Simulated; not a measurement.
**What a change does: geometry relaxation on WTe2**

System: WTe2 (Pmn2₁, 12 atoms in the cell).
Method of run A: Kohn-Sham DFT of a periodic cell, PBE with D3(BJ), built-in PAW, no spin polarisation.

The structure derives from an entry of the Crystallography Open Database. Text and figures count atoms from 1; the logs count them from 0 in places.

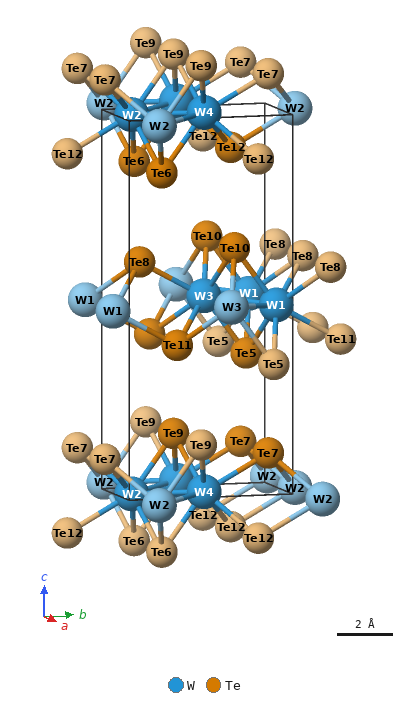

Figure 1. The structure as given in the input (ball-and-stick view of the cell of the calculation, seen slightly off an axis; neighbours outside the cell are drawn fainter; atoms are numbered from 1 in the order of the input). Near neighbours in the crystal (not all of them lie inside the picture): W has 6 Te at 2.71 to 2.82 Å and 2 W at 2.86 Å; Te has 3 W at 2.71 to 2.82 Å.

## The input, run A
```yaml
crystal:
  lattice:
    - [3.496, 0.0, 0.0]
    - [0.0, 6.282, 0.0]
    - [0.0, 0.0, 14.07]
  atoms:
    - { symbol: W, position: [0.0, 0.9005, 0.5] }
    - { symbol: W, position: [0.5, 0.0995, 0.0] }
    - { symbol: W, position: [0.5, 0.5414, 0.5149] }
    - { symbol: W, position: [0.0, 0.4586, 0.0149] }
    - { symbol: Te, position: [0.5, 0.8002, 0.36] }
    - { symbol: Te, position: [0.0, 0.1998, 0.86] }
    - { symbol: Te, position: [0.0, 0.8517, 0.1107] }
    - { symbol: Te, position: [0.5, 0.1483, 0.6107] }
    - { symbol: Te, position: [0.5, 0.3559, 0.1551] }
    - { symbol: Te, position: [0.0, 0.6441, 0.6551] }
    - { symbol: Te, position: [0.0, 0.2941, 0.4035] }
    - { symbol: Te, position: [0.5, 0.7059, 0.9035] }
hamiltonian:
  xc: pbe
  pseudopotentials: { kind: paw }
  dispersion: d3bj
kpoints:
  mp_grid: { grid: [8, 5, 2] }
scf:
  occupations: { method: fermi_dirac, width: 0.05 }
output:
  forces: true
  stress: true
relax:
  f_tol: 0.01
  max_steps: 40
  cell: { stress_tol: 0.05 }
```

Command:
```bash
dft run input.yaml --threads 4 --pin off --max-ram 11264MiB --backend cpu --events-out ev --progress --plain --runs-dir out
```

Hardware: 4 threads of Intel Xeon @ 2.50GHz (Skylake/Cascade Lake), 189 GiB of memory available, shared host.

## Output, shortened to warnings, some set-up lines, iterations and results (run A)
```
Basis set: ecut = 420 eV, 6041 PW (Γ), exchange–correlation on 48×90×192 points (8 copies of the dense FFT grid, shifted against one another)
Symmetry: 4 space group operations
k-points: 30 of 80
Initial density: superposition of atomic densities (neutral atoms: chi_scale 0, normalization atom), corrected by the library's trained network
[...]
SCF iter   1: F=—  HF=-97386.118645 eV  |F-HF|=—  |Δ(HF+E_count)|=         —  Δρ=3.91e-3  dr2=3.28e-2  ethr=1.77e-3  ⟨swp⟩=6.1  Hψ=14073  notcnv=0  defer=17
SCF iter   2: F=—  HF=-97386.146758 eV  |F-HF|=—  |Δ(HF+E_count)|=   2.81e-2  Δρ=2.51e-3  dr2=1.03e-1  ethr=1.78e-5  ⟨swp⟩=2.0  Hψ=6177  notcnv=0  defer=282
SCF iter   3: F=—  HF=-97386.136665 eV  |F-HF|=—  |Δ(HF+E_count)|=   1.01e-2  Δρ=1.25e-3  dr2=2.28e-2  ethr=1.78e-5  ⟨swp⟩=2.0  Hψ=5317  notcnv=0  defer=282
SCF iter   4: F=—  HF=-97386.133965 eV  |F-HF|=—  |Δ(HF+E_count)|=   2.70e-3  Δρ=3.02e-4  dr2=1.26e-3  ethr=1.24e-5  ⟨swp⟩=2.0  Hψ=3725  notcnv=0  defer=282
SCF iter   5: F=—  HF=-97386.133753 eV  |F-HF|=—  |Δ(HF+E_count)|=   2.12e-4  Δρ=5.26e-5  dr2=3.69e-5  ethr=6.85e-7  ⟨swp⟩=2.0  Hψ=3889  notcnv=0  defer=282
[... 58 lines ...]
SCF iter   5: F=—  HF=-97386.199313 eV  |F-HF|=—  |Δ(HF+E_count)|=   3.75e-9  Δρ=3.48e-7  dr2=3.85e-10  ethr=6.55e-12  ⟨swp⟩=2.1  Hψ=5039  notcnv=0
SCF iter   6: F=—  HF=-97386.199313 eV  |F-HF|=—  |Δ(HF+E_count)|=  2.91e-11  Δρ=1.56e-7  dr2=2.16e-10  ethr=1.00e-12  ⟨swp⟩=5.0  Hψ=10859  notcnv=0
SCF iter   7: F=-97386.199313 eV  HF=-97386.199313 eV  |F-HF|=2.91e-11  |Δ(HF+E_count)|=    0.00e0  Δρ=2.35e-8  dr2=2.57e-12  ethr=1.00e-12  ⟨swp⟩=3.4  Hψ=10425  notcnv=0
SCF 7 converged in 7 iterations: F = -97386.199313 eV  dr2 = 2.57e-12
relax step   7: F+E_penalty+E_count = -97386.19931268 eV  Δ(F+E_penalty+E_count) = +2.653e-3 eV  max|allowed force component| = 9.859e-3 eV/Å  Δτ_max = 0.0000 Å  P = -0.006 …
basis re-selected at this cell: Δ(F+E_penalty+E_count) = +2.653e-3 eV, ΔP = -0.001 GPa vs the last step (what re-selecting the basis moved, of the pressure what is left beyond the Pulay correction that the steps carried, after the strain that the cell walked since its last selection, with what the …
SCF converged after 7 iterations
Free energy (F): -97386.199313 eV
Harris-Foulkes:  -97386.199313 eV  (|F-HF|=2.91e-11)
Internal energy: -97386.175513 eV  (E = F + TS)
E sigma→0 (E₀):  -97386.187413 eV
Entropy (-TS):   -0.023800 eV (-1.983 meV/atom)
Fermi energy:    13.466443 eV
--- Per-component energies (eV) ---
  E_band       = -2369.937434
  E_kinetic    = 3256.130394
  E_local      = -13524.528415  (includes V_loc(G=0)·N_el)
  E_nonlocal   = -2474.362857
  E_hartree    = 7856.207529
  E_xc         = -2065.758564
  E_vxc        = -1793.741391  (∫ρ·V_xc dr)
  E_paw        = -71552.894615  (= ΣΔE_a)
  E_vpaw       = -3545.848444  (= ΣTr[D̂ρ^β])
  E_aug_tail   = -0.001686  (compensation charges beyond the density's cutoff)
  E_ewald      = -18874.495207
  E_disp       = -6.472091  (pairwise vdW)
  E_smearing   = -0.023800  (= −TS)
  E_closure    = 0.000000  (closes the sum)
  Σ components = -97386.199313   (vs F -97386.199313, Δ=0.00e0)
--- Forces (eV/Å), atoms counted from 1 ---
  atom   1  W      0.00000000     0.00507861     0.00164153
  atom   2  W      0.00000000    -0.00507861     0.00164153
  atom   3  W      0.00000000    -0.00985940    -0.00148624
  atom   4  W      0.00000000     0.00985940    -0.00148624
  atom   5  Te     0.00000000    -0.00323393    -0.00393617
  atom   6  Te     0.00000000     0.00323393    -0.00393617
  atom   7  Te     0.00000000     0.00010840    -0.00148959
  atom   8  Te     0.00000000    -0.00010840    -0.00148959
  atom   9  Te     0.00000000    -0.00884344     0.00183441
  atom  10  Te     0.00000000     0.00884344     0.00183441
  atom  11  Te     0.00000000    -0.00040470     0.00343607
  atom  12  Te     0.00000000     0.00040470     0.00343607
  max |Σ_I F_I| component: 1.09e-8 eV/Å
--- Stress (GPa, compression-positive) ---
       -0.027087       0.000000       0.000000
        0.000000      -0.034074       0.000000
        0.000000       0.000000       0.041919
  P = ⅓ Tr σ = -0.0064 GPa (-0.064 kbar)
[...]
```

The input of run B differs as follows (lines with − go, lines with + come):
```diff
-  dispersion: d3bj
+  dispersion: d4
+  write_density: true
+  write_potential: true
+  elf: true
+  volumetric_format: npy
```

Predict how the results change.

The total energies belong to different models, so their difference says nothing on which is more stable or more accurate. The volume per atom goes from 24.72 to 24.77 Å³. The number of SCF iterations is the same.

## Output, shortened to warnings, some set-up lines, iterations and results (run B)
```
Basis set: ecut = 420 eV, 6041 PW (Γ), exchange–correlation on 48×90×192 points (8 copies of the dense FFT grid, shifted against one another)
Symmetry: 4 space group operations
k-points: 30 of 80
Initial density: superposition of atomic densities (neutral atoms: chi_scale 0, normalization atom), corrected by the library's trained network
[...]
SCF iter   1: F=—  HF=-97386.590419 eV  |F-HF|=—  |Δ(HF+E_count)|=         —  Δρ=3.91e-3  dr2=3.28e-2  ethr=1.77e-3  ⟨swp⟩=6.1  Hψ=14073  notcnv=0  defer=17
SCF iter   2: F=—  HF=-97386.618532 eV  |F-HF|=—  |Δ(HF+E_count)|=   2.81e-2  Δρ=2.51e-3  dr2=1.03e-1  ethr=1.78e-5  ⟨swp⟩=2.0  Hψ=6177  notcnv=0  defer=282
SCF iter   3: F=—  HF=-97386.608439 eV  |F-HF|=—  |Δ(HF+E_count)|=   1.01e-2  Δρ=1.25e-3  dr2=2.28e-2  ethr=1.78e-5  ⟨swp⟩=2.0  Hψ=5317  notcnv=0  defer=282
SCF iter   4: F=—  HF=-97386.605739 eV  |F-HF|=—  |Δ(HF+E_count)|=   2.70e-3  Δρ=3.02e-4  dr2=1.26e-3  ethr=1.24e-5  ⟨swp⟩=2.0  Hψ=3725  notcnv=0  defer=282
SCF iter   5: F=—  HF=-97386.605527 eV  |F-HF|=—  |Δ(HF+E_count)|=   2.12e-4  Δρ=5.26e-5  dr2=3.69e-5  ethr=6.85e-7  ⟨swp⟩=2.0  Hψ=3889  notcnv=0  defer=282
[... 58 lines ...]
SCF iter   5: F=—  HF=-97386.665443 eV  |F-HF|=—  |Δ(HF+E_count)|=   3.55e-9  Δρ=3.47e-7  dr2=4.04e-10  ethr=6.53e-12  ⟨swp⟩=2.0  Hψ=5003  notcnv=0
SCF iter   6: F=—  HF=-97386.665443 eV  |F-HF|=—  |Δ(HF+E_count)|=  5.82e-11  Δρ=1.56e-7  dr2=2.16e-10  ethr=1.00e-12  ⟨swp⟩=8.2  Hψ=17828  notcnv=0
SCF iter   7: F=-97386.665443 eV  HF=-97386.665443 eV  |F-HF|=2.91e-11  |Δ(HF+E_count)|=  2.91e-11  Δρ=2.40e-8  dr2=2.84e-12  ethr=1.00e-12  ⟨swp⟩=6.7  Hψ=13739  notcnv=0
SCF 7 converged in 7 iterations: F = -97386.665443 eV  dr2 = 2.84e-12
relax step   7: F+E_penalty+E_count = -97386.66544326 eV  Δ(F+E_penalty+E_count) = +2.547e-3 eV  max|allowed force component| = 7.601e-3 eV/Å  Δτ_max = 0.0000 Å  P = -0.006 …
basis re-selected at this cell: Δ(F+E_penalty+E_count) = +2.547e-3 eV, ΔP = -0.001 GPa vs the last step (what re-selecting the basis moved, of the pressure what is left beyond the Pulay correction that the steps carried, after the strain that the cell walked since its last selection, with what the …
SCF converged after 7 iterations
Free energy (F): -97386.665443 eV
Harris-Foulkes:  -97386.665443 eV  (|F-HF|=2.91e-11)
Internal energy: -97386.642042 eV  (E = F + TS)
E sigma→0 (E₀):  -97386.653743 eV
Entropy (-TS):   -0.023401 eV (-1.950 meV/atom)
Fermi energy:    13.424124 eV
--- Per-component energies (eV) ---
  E_band       = -2375.856036
  E_kinetic    = 3256.032300
  E_local      = -13588.312317  (includes V_loc(G=0)·N_el)
  E_nonlocal   = -2474.383485
  E_hartree    = 7885.159132
  E_xc         = -2065.709587
  E_vxc        = -1793.670322  (∫ρ·V_xc dr)
  E_paw        = -71552.883750  (= ΣΔE_a)
  E_vpaw       = -3545.838684  (= ΣTr[D̂ρ^β])
  E_aug_tail   = -0.001702  (compensation charges beyond the density's cutoff)
  E_ewald      = -18839.616984
  E_disp       = -6.925649  (pairwise vdW)
  E_smearing   = -0.023401  (= −TS)
  E_closure    = 0.000000  (closes the sum)
  Σ components = -97386.665443   (vs F -97386.665443, Δ=0.00e0)
--- Forces (eV/Å), atoms counted from 1 ---
  atom   1  W      0.00000000     0.00459624     0.00508610
  atom   2  W      0.00000000    -0.00459624     0.00508610
  atom   3  W      0.00000000    -0.00760138    -0.00430549
  atom   4  W      0.00000000     0.00760138    -0.00430549
  atom   5  Te     0.00000000     0.00029339    -0.00066489
  atom   6  Te     0.00000000    -0.00029339    -0.00066489
  atom   7  Te     0.00000000     0.00230784    -0.00081236
  atom   8  Te     0.00000000    -0.00230784    -0.00081236
  atom   9  Te     0.00000000    -0.00299264    -0.00074728
  atom  10  Te     0.00000000     0.00299264    -0.00074728
  atom  11  Te     0.00000000     0.00394423     0.00144390
  atom  12  Te     0.00000000    -0.00394423     0.00144390
  max |Σ_I F_I| component: 5.38e-8 eV/Å
--- Stress (GPa, compression-positive) ---
       -0.009129       0.000000       0.000000
        0.000000      -0.021191       0.000000
        0.000000       0.000000       0.011282
  P = ⅓ Tr σ = -0.0063 GPa (-0.063 kbar)
[...]
```

## The two runs side by side

```csv
quantity,run A,run B
outcome,converged,converged
free energy per atom (eV),−8115.5166,−8115.5555
"energy per atom, smearing taken to zero (eV)",−8115.5156,−8115.5545
pressure (GPa),−0.01,−0.01
volume per atom (Å³),24.72,24.77
largest force (eV/Å),0.010,0.009
SCF iterations,54,54
irreducible k-points,30,30
gap on the mesh (eV),–,0.00
wall time (shared host),5.3 min,5.5 min
```

For both runs: Spin–orbit coupling is left out, which matters for W.
